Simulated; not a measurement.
**Run report: Ge, geometry relaxation (part 2 of 2)**

Continued. System: Ge (I4₁/amd, 2 atoms in the cell). Method: DFT, LDA, plane waves, PAW, Ueff = 20 eV on Ge p, no spin polarisation; cutoff 420 eV, 16×16×16 k-mesh, Gaussian smearing of 0.1 eV. The structure derives from a Materials Project entry. Some settings of this run were made unusual or wrong on purpose.

Geometry of the input (Å; fractional positions):
```
-2.5745  2.5745  1.3974
2.5745  -2.5745  1.3974
2.5745  2.5745  -1.3974
Ge 0.2500  0.7500  0.5000
Ge 0.5000  0.5000  0.0000
```

### Log, continued
```
SCF iter   1: F=—  HF=-8402.510403 eV  |F-HF|=—  |Δ(HF+E_count)|=         —  Δρ=3.26e-3  dr2=9.99e-5  ethr=4.52e-7  ⟨swp⟩=2.9  Hψ=40797  notcnv=0
preconditioner: auto → Kerker (q_TF=auto, 2.542 Å⁻¹)  [metal: Δε(μ)=0.005 eV  Ē_g=24.401 eV  σ=0.100 eV  W_gap=0.03  n_scr=16 (ndim 8)  ℏωp=30.0 eV  f_vac=0.000  D(μ)=1.15/eV (n_scr^D=4)]
SCF iter   2: F=—  HF=-8402.512520 eV  |F-HF|=—  |Δ(HF+E_count)|=   2.12e-3  Δρ=1.66e-3  dr2=2.57e-5  ethr=3.57e-7  ⟨swp⟩=1.0  Hψ=6282  notcnv=0
SCF iter   3: F=—  HF=-8402.513254 eV  |F-HF|=—  |Δ(HF+E_count)|=   7.34e-4  Δρ=1.15e-5  dr2=2.21e-8  ethr=9.19e-8  ⟨swp⟩=1.0  Hψ=6282  notcnv=0
SCF iter   4: F=—  HF=-8402.513254 eV  |F-HF|=—  |Δ(HF+E_count)|=   1.09e-8  Δρ=3.37e-6  dr2=4.32e-9  ethr=7.89e-11  ⟨swp⟩=2.0  Hψ=11183  notcnv=0
SCF iter   5: F=—  HF=-8402.513254 eV  |F-HF|=—  |Δ(HF+E_count)|=   3.00e-8  Δρ=4.19e-6  dr2=1.06e-8  ethr=1.54e-11  ⟨swp⟩=2.0  Hψ=7474  notcnv=0  recentre
SCF iter   6: F=—  HF=-8402.513254 eV  |F-HF|=—  |Δ(HF+E_count)|=   4.56e-8  Δρ=1.72e-6  dr2=1.51e-9  ethr=1.54e-11  ⟨swp⟩=2.1  Hψ=7760  notcnv=0
SCF iter   7: F=—  HF=-8402.513254 eV  |F-HF|=—  |Δ(HF+E_count)|=   9.45e-9  Δρ=1.81e-7  dr2=1.74e-11  ethr=1.00e-12  ⟨swp⟩=4.6  Hψ=30450  notcnv=0
SCF iter   8: F=-8402.513254 eV  HF=-8402.513254 eV  |F-HF|=1.82e-12  |Δ(HF+E_count)|=  1.55e-10  Δρ=1.93e-8  dr2=1.49e-13  ethr=1.00e-12  ⟨swp⟩=5.6  Hψ=24144  notcnv=0
The SCF converged. Along the directions that its mixing steps explored, a Ritz value of the dielectric operator 1 − χ₀K read negative at each of the last 4 readings (its real part and the size of its imaginary part sum to between -0.69 and -0.29).
SCF 5 converged in 8 iterations: F = -8402.513254 eV  dr2 = 1.49e-13
relax step   5: F+E_penalty+E_count = -8402.51325396 eV  Δ(F+E_penalty+E_count) = -1.806e-3 eV  max|allowed force component| = 3.469e-18 eV/Å  Δτ_max = 0.0000 Å  P = +0.094 GPa  Ω = 42.771 Å³  stress off target by 1.05e-1 GPa  SCF on the basis re-selected at this cell (its energy is not comparable with the rows above)  (8 SCF iters)
basis re-selected at this cell: Δ(F+E_penalty+E_count) = -1.806e-3 eV, ΔP = +0.091 GPa vs the last step (what re-selecting the basis moved, of the pressure what is left beyond the Pulay correction that the steps carried, after the strain that the cell walked since its last selection, with what the two solves' SCF thresholds leave and, on support functions, any second-order correction that the steps lacked; it is no measure of the basis error at this ecutwfc). The dense FFT grid was sized anew with the basis: this SCF ran on 30×30×30 points, the steps before it on 27×27×27, so part of this shift can come from that change (see relax.cell in the input reference). This SCF's stress stands 1.05e-1 GPa from its target on what of the cell is left free (relax.cell.stress_tol is 5.00e-2 GPa) and its largest allowed force component is 3.47e-18 eV/Å (relax.f_tol is 5.00e-3 eV/Å): not within both, so this SCF does not close the relaxation
Crystal: 2 atoms, lattice volume = 42.844 Å³
iter 1 solved again at ethr=4.06e-9 eV; its pass at ethr=3.10e-3 eV (dr2=1.14e-6 eV) is discarded
SCF iter   1: F=—  HF=-8402.513265 eV  |F-HF|=—  |Δ(HF+E_count)|=         —  Δρ=4.45e-5  dr2=7.95e-7  ethr=4.06e-9  ⟨swp⟩=2.0  Hψ=33538  notcnv=0
preconditioner: auto → Kerker (q_TF=auto, 2.542 Å⁻¹)  [metal: Δε(μ)=0.008 eV  Ē_g=24.395 eV  σ=0.100 eV  W_gap=0.05  n_scr=16 (ndim 8)  ℏωp=30.0 eV  f_vac=0.000  D(μ)=1.16/eV (n_scr^D=4)]
SCF iter   2: F=—  HF=-8402.513268 eV  |F-HF|=—  |Δ(HF+E_count)|=   2.20e-6  Δρ=3.81e-5  dr2=6.51e-7  ethr=2.84e-9  ⟨swp⟩=1.6  Hψ=6704  notcnv=0
SCF iter   3: F=—  HF=-8402.513272 eV  |F-HF|=—  |Δ(HF+E_count)|=   4.00e-6  Δρ=4.43e-5  dr2=1.10e-6  ethr=2.32e-9  ⟨swp⟩=2.0  Hψ=7647  notcnv=0
SCF iter   4: F=—  HF=-8402.513268 eV  |F-HF|=—  |Δ(HF+E_count)|=   3.76e-6  Δρ=2.48e-5  dr2=3.28e-7  ethr=2.32e-9  ⟨swp⟩=2.1  Hψ=7651  notcnv=0
SCF iter   5: F=—  HF=-8402.513267 eV  |F-HF|=—  |Δ(HF+E_count)|=   1.40e-6  Δρ=1.09e-5  dr2=5.08e-8  ethr=1.17e-9  ⟨swp⟩=2.1  Hψ=11222  notcnv=0
SCF iter   6: F=—  HF=-8402.513266 eV  |F-HF|=—  |Δ(HF+E_count)|=   1.91e-7  Δρ=1.68e-6  dr2=1.54e-9  ethr=1.81e-10  ⟨swp⟩=2.1  Hψ=11234  notcnv=0
SCF iter   7: F=—  HF=-8402.513266 eV  |F-HF|=—  |Δ(HF+E_count)|=   4.22e-9  Δρ=3.90e-7  dr2=6.72e-11  ethr=5.51e-12  ⟨swp⟩=2.6  Hψ=9750  notcnv=0
SCF iter   8: F=-8402.513266 eV  HF=-8402.513266 eV  |F-HF|=1.09e-11  |Δ(HF+E_count)|=  5.00e-10  Δρ=7.29e-8  dr2=2.02e-12  ethr=1.00e-12  ⟨swp⟩=5.9  Hψ=25197  notcnv=0
The SCF converged. Along the directions that its mixing steps explored, a Ritz value of the dielectric operator 1 − χ₀K read negative at each of the last 4 readings (its real part and the size of its imaginary part sum to between -0.63 and -0.62).
SCF 6 converged in 8 iterations: F = -8402.513266 eV  dr2 = 2.02e-12
relax step   6: F+E_penalty+E_count = -8402.51326631 eV  Δ(F+E_penalty+E_count) = -1.235e-5 eV  max|allowed force component| = 3.469e-18 eV/Å  Δτ_max = 0.0000 Å  P = +0.014 GPa  Ω = 42.844 Å³  energy of the carried Pulay correction = -1.286e-5 eV  (8 SCF iters, accepted)
iter 1 solved again at ethr=9.07e-8 eV; its pass at ethr=3.10e-3 eV (dr2=2.54e-5 eV) is discarded
SCF iter   1: F=—  HF=-8402.513251 eV  |F-HF|=—  |Δ(HF+E_count)|=         —  Δρ=2.80e-4  dr2=6.90e-7  ethr=9.07e-8  ⟨swp⟩=3.0  Hψ=41609  notcnv=0
preconditioner: auto → Kerker (q_TF=auto, 2.542 Å⁻¹)  [metal: Δε(μ)=0.006 eV  Ē_g=24.396 eV  σ=0.100 eV  W_gap=0.04  n_scr=16 (ndim 8)  ℏωp=30.0 eV  f_vac=0.000  D(μ)=1.16/eV (n_scr^D=4)]
SCF iter   2: F=—  HF=-8402.513271 eV  |F-HF|=—  |Δ(HF+E_count)|=   2.00e-5  Δρ=1.42e-4  dr2=1.78e-7  ethr=2.46e-9  ⟨swp⟩=1.0  Hψ=6282  notcnv=0
SCF iter   3: F=—  HF=-8402.513278 eV  |F-HF|=—  |Δ(HF+E_count)|=   7.13e-6  Δρ=1.60e-6  dr2=3.93e-10  ethr=6.35e-10  ⟨swp⟩=1.0  Hψ=6282  notcnv=0
SCF iter   4: F=—  HF=-8402.513278 eV  |F-HF|=—  |Δ(HF+E_count)|=  9.82e-10  Δρ=2.68e-7  dr2=3.81e-11  ethr=1.00e-12  ⟨swp⟩=5.8  Hψ=28366  notcnv=0
SCF iter   5: F=—  HF=-8402.513278 eV  |F-HF|=—  |Δ(HF+E_count)|=  2.26e-10  Δρ=3.82e-7  dr2=8.84e-11  ethr=1.00e-12  ⟨swp⟩=5.2  Hψ=23882  notcnv=0
SCF iter   6: F=—  HF=-8402.513278 eV  |F-HF|=—  |Δ(HF+E_count)|=  3.89e-10  Δρ=1.20e-7  dr2=8.30e-12  ethr=1.00e-12  ⟨swp⟩=4.1  Hψ=26218  notcnv=0
SCF iter   7: F=-8402.513278 eV  HF=-8402.513278 eV  |F-HF|=1.82e-12  |Δ(HF+E_count)|=  4.00e-11  Δρ=1.75e-8  dr2=1.73e-13  ethr=1.00e-12  ⟨swp⟩=5.1  Hψ=23826  notcnv=0
SCF 7 converged in 7 iterations: F = -8402.513278 eV  dr2 = 1.73e-13
relax step   7: F+E_penalty+E_count = -8402.51327843 eV  Δ(F+E_penalty+E_count) = -1.213e-5 eV  max|allowed force component| = 1.041e-17 eV/Å  Δτ_max = 0.0000 Å  P = +0.014 GPa  Ω = 42.844 Å³  stress off target by 1.42e-2 GPa  SCF on the basis re-selected at this cell (its energy is not comparable with the rows above)  (7 SCF iters)
```

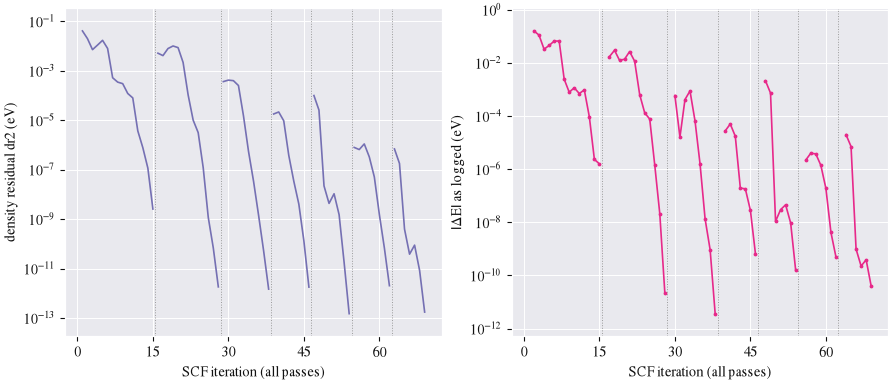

Figure 1. Convergence of the self-consistent field: density residual dr2 and size of the energy change against the SCF iteration. The dotted lines part the SCF passes of the relaxation: geometry steps, rejected trials and re-solves on a re-selected basis. The 7 passes take 7 to 15 iterations each, 69 in all.

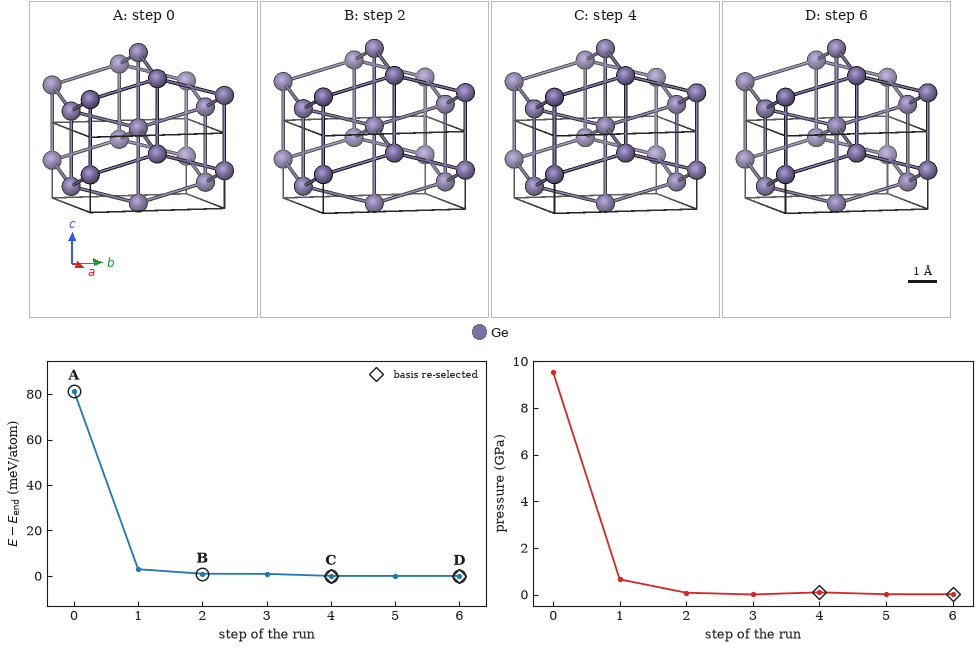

Figure 2. Frames of the relaxation (ball-and-stick view of the cell 2 times as large as that of the calculation, set on its symmetry axes, repeated 1 × 1 × 2, seen slightly off an axis) above the curves, on which the letters mark them (the first geometry is step 0 here and step 1 in the log).

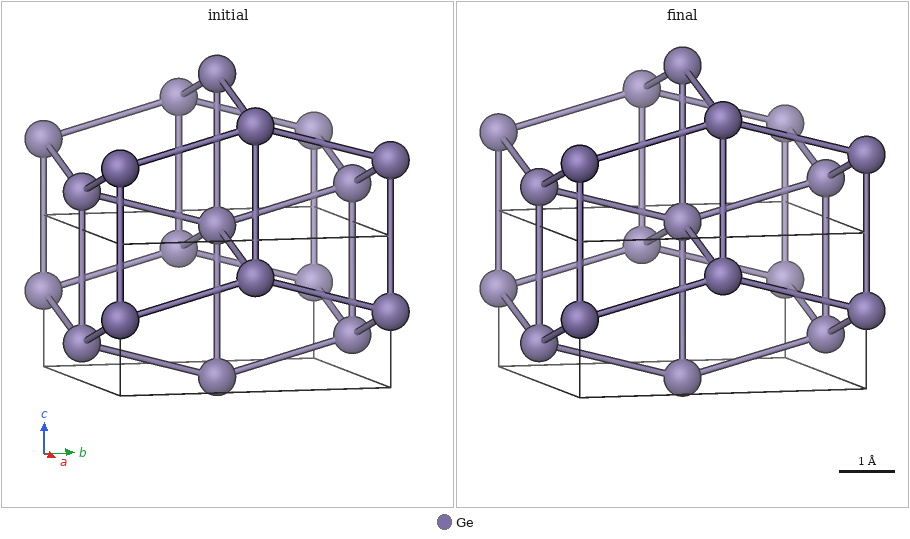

Figure 3. Before (left) and after (right) the relaxation, at one scale (ball-and-stick view of the cell 2 times as large as that of the calculation, set on its symmetry axes, repeated 1 × 1 × 2, seen slightly off an axis). After 4 geometry steps the energy has fallen by 81.4 meV per atom. All forces vanish by symmetry, so only the cell relaxes. Pressure: 9.53 GPa at the start and 0.01 GPa at the end. The basis was re-selected once at an unchanged geometry, which shifts the energy a little without any move. No atom moves by more than 0.005 Å relative to the cell. The volume changes by +15.6 %, with a = b 5.149 → 5.458 Å (+6.0 %), c 2.795 → 2.876 Å (+2.9 %). Among the contacts that change: Ge1–Ge2 2.668 → 2.822 Å, Ge1–Ge1 2.795 → 2.876 Å. The space group stays I4_1/amd (No. 141). The energy change given includes the shifts at the re-selections in mid-walk, which come without any move. A last SCF at the same geometry on a re-selected plane-wave basis shifts the energy by next to nothing (0.0 meV per atom). (Atoms are counted from 1 in the order of the input.)

```
basis re-selected at this cell: Δ(F+E_penalty+E_count) = -1.213e-5 eV, ΔP = -0.001 GPa vs the last step (what re-selecting the basis moved, of the pressure what is left beyond the Pulay correction that the steps carried, after the strain that the cell walked since its last selection, with what the two solves' SCF thresholds leave and, on support functions, any second-order correction that the steps lacked; it is no measure of the basis error at this ecutwfc). This SCF's stress stands 1.42e-2 GPa from its target on what of the cell is left free (relax.cell.stress_tol is 5.00e-2 GPa) and its largest allowed force component is 1.04e-17 eV/Å (relax.f_tol is 5.00e-3 eV/Å): within both
SCF converged after 7 iterations
Free energy (F): -8402.513278 eV
Harris-Foulkes:  -8402.513278 eV  (|F-HF|=1.82e-12)
Internal energy: -8402.507489 eV  (E = F + TS)
E sigma→0 (E₀):  -8402.510384 eV
Entropy (-TS):   -0.005790 eV (-2.895 meV/atom)
Fermi energy:    11.029680 eV
--- Per-component energies (eV) ---
  E_band       = -270.193875
  E_kinetic    = 220.960862
  E_local      = -4533.072085  (includes V_loc(G=0)·N_el)
  E_nonlocal   = 833.777528
  E_hartree    = 1970.558370
  E_xc         = -150.384353
  E_vxc        = -129.835213  (∫ρ·V_xc dr)
  E_hubbard    = 27.938192  (on-site DFT+U / exact-exchange correction)
  E_vhub       = 11.581157  (the Hubbard potential's part of the band-sum identity)
  E_paw        = -3872.117530  (= ΣΔE_a)
  E_vpaw       = -614.723282  (= ΣTr[D̂ρ^β])
  E_aug_tail   = 0.000434  (compensation charges beyond the density's cutoff)
  E_ewald      = -2903.985560
  E_core_change = 3.816652  (= ΣΔE_core)
  E_smearing   = -0.005790  (= −TS)
  E_closure    = 0.000000  (closes the sum)
  Σ components = -8402.513278   (vs F -8402.513278, Δ=0.00e0)
--- Forces (eV/Å), atoms counted from 1 ---
  atom   1  Ge     0.00000000     0.00000000     0.00000000
  atom   2  Ge    -0.00000000    -0.00000000     0.00000000
  max |Σ_I F_I| component: 6.94e-18 eV/Å
--- Stress (GPa, compression-positive) ---
        0.014187      -0.000000      -0.000000
       -0.000000       0.014187      -0.000000
       -0.000000      -0.000000       0.013216
  P = ⅓ Tr σ = 0.0139 GPa (0.139 kbar)
--- Band table (eV; the first three rows and the last of 349) ---
  k-point 0: bands = ["-15.7368", "-15.6939", "-15.6832", "-15.6700", "-15.5943", "-15.5943", "-15.5908", "-15.5908", "-15.5788", "-15.5354", "-3.3507", "3.9060", "9.4707", "9.4707", "12.2852", "17.8297", "17.8297", "18.3070"]
  k-point 1: bands = ["-15.7352", "-15.6940", "-15.6820", "-15.6707", "-15.5951", "-15.5938", "-15.5906", "-15.5904", "-15.5794", "-15.5364", "-3.2333", "3.7830", "9.5083", "9.5113", "12.4792", "17.2351", "17.5038", "18.7039"]
  k-point 2: bands = ["-15.7304", "-15.6943", "-15.6783", "-15.6727", "-15.5975", "-15.5922", "-15.5905", "-15.5893", "-15.5811", "-15.5395", "-2.9335", "3.4411", "9.6215", "9.6332", "13.0336", "16.4270", "16.7266", "18.7232"]
  k-point 348: bands = ["-15.7006", "-15.7006", "-15.6242", "-15.6242", "-15.6226", "-15.6226", "-15.5934", "-15.5934", "-15.5893", "-15.5893", "0.1818", "0.1818", "6.4878", "6.4878", "16.9788", "16.9788", "20.4622", "20.4622"]
Occupation matrices written to [file]
--- Relaxed structure (5 steps of the walk, 5 accepted, 2 SCFs on fresh bases) ---
  F+E_penalty+E_count = -8402.51327843 eV   max|allowed force component| = 1.041e-17 eV/Å   (the final SCF, on the basis selected at the relaxed cell)
  cell:  # Å, volume = 42.8436 Å³
    - [-2.729065826454058, 2.729065826454058, 1.438130990565706]
    - [2.729065826454058, -2.729065826454058, 1.438130990565706]
    - [2.729065826454058, 2.729065826454058, -1.438130990565706]
  atoms:
    - { symbol: Ge, position: [0.25, 0.75, 0.5] }
    - { symbol: Ge, position: [0.5, 0.5, 5.7859233036707593e-36] }
```

### Trajectory as extended XYZ (Å, eV, eV/Å), 7 frames, from step=1 to step=7
```
2
Lattice="-2.5745 2.5745 1.3974 2.5745 -2.5745 1.3974 2.5745 2.5745 -1.3974" Properties=species:S:1:pos:R:3:forces:R:3 step=1 energy=-8402.35040 pressure_GPa=9.53
Ge    2.5745    0.0000    0.6987    0.0000   0.0000   0.0000
Ge    0.0000    0.0000    1.3974    0.0000   0.0000   0.0000
2
Lattice="-2.7009 2.7009 1.4485 2.7009 -2.7009 1.4485 2.7009 2.7009 -1.4485" Properties=species:S:1:pos:R:3:forces:R:3 step=2 energy=-8402.50736 pressure_GPa=0.65
Ge    2.7009    0.0000    0.7243    0.0000   0.0000   0.0000
Ge    0.0000    0.0000    1.4485    0.0000   0.0000   0.0000
2
Lattice="-2.7230 2.7230 1.4400 2.7230 -2.7230 1.4400 2.7230 2.7230 -1.4400" Properties=species:S:1:pos:R:3:forces:R:3 step=3 energy=-8402.51134 pressure_GPa=0.08
Ge    2.7230    0.0000    0.7200    0.0000   0.0000   0.0000
Ge    0.0000    0.0000    1.4400    0.0000   0.0000   0.0000
2
Lattice="-2.7273 2.7273 1.4376 2.7273 -2.7273 1.4376 2.7273 2.7273 -1.4376" Properties=species:S:1:pos:R:3:forces:R:3 step=4 energy=-8402.51145 pressure_GPa=0.00
Ge    2.7273    0.0000    0.7188    0.0000   0.0000   0.0000
Ge    0.0000    0.0000    1.4376    0.0000   0.0000   0.0000
2
Lattice="-2.7273 2.7273 1.4376 2.7273 -2.7273 1.4376 2.7273 2.7273 -1.4376" Properties=species:S:1:pos:R:3:forces:R:3 step=5 energy=-8402.51325 pressure_GPa=0.09
Ge    2.7273    0.0000    0.7188    0.0000   0.0000   0.0000
Ge    0.0000    0.0000    1.4376    0.0000   0.0000   0.0000
2
Lattice="-2.7291 2.7291 1.4381 2.7291 -2.7291 1.4381 2.7291 2.7291 -1.4381" Properties=species:S:1:pos:R:3:forces:R:3 step=6 energy=-8402.51327 pressure_GPa=0.01
Ge    2.7291    0.0000    0.7191    0.0000   0.0000   0.0000
Ge    0.0000    0.0000    1.4381    0.0000   0.0000   0.0000
2
Lattice="-2.7291 2.7291 1.4381 2.7291 -2.7291 1.4381 2.7291 2.7291 -1.4381" Properties=species:S:1:pos:R:3:forces:R:3 step=7 energy=-8402.51328 pressure_GPa=0.01
Ge    2.7291    0.0000    0.7191    0.0000   0.0000   0.0000
Ge    0.0000    0.0000    1.4381    0.0000   0.0000   0.0000
```

### What the run reported

- outcome: converged
- space group (tolerance 0.01 Å): I4₁/amd (141)
- electrons treated: 28
- free energy: −8402.5133 eV
- Fermi energy: 11.030 eV
- gap on the k-point mesh: none (metallic)
- pressure: 0.01 GPa
- final volume: 42.84 Å³
- largest force (length of the vector) at the end: under 0.001 eV/Å
- final cell: a = 4.119 Å, b = 4.119 Å, c = 4.119 Å, α = 97.00°, β = 97.00°, γ = 139.13°
- wall time: 2.4 min
- peak memory: 0.59 GiB

### Diagnosis

A setting was made wrong on purpose: an enormous or negative U (`hamiltonian.hubbard`). Such a U drives the occupations to unphysical values. The program still converged, but the numbers can't be taken as results for the intended system. The electronic state found may not be the lowest one. Notes on the run: a screening estimate came out negative during mixing.

Hardware used: one thread of Arm Neoverse V2. The host was shared with other jobs. The program was a development build.
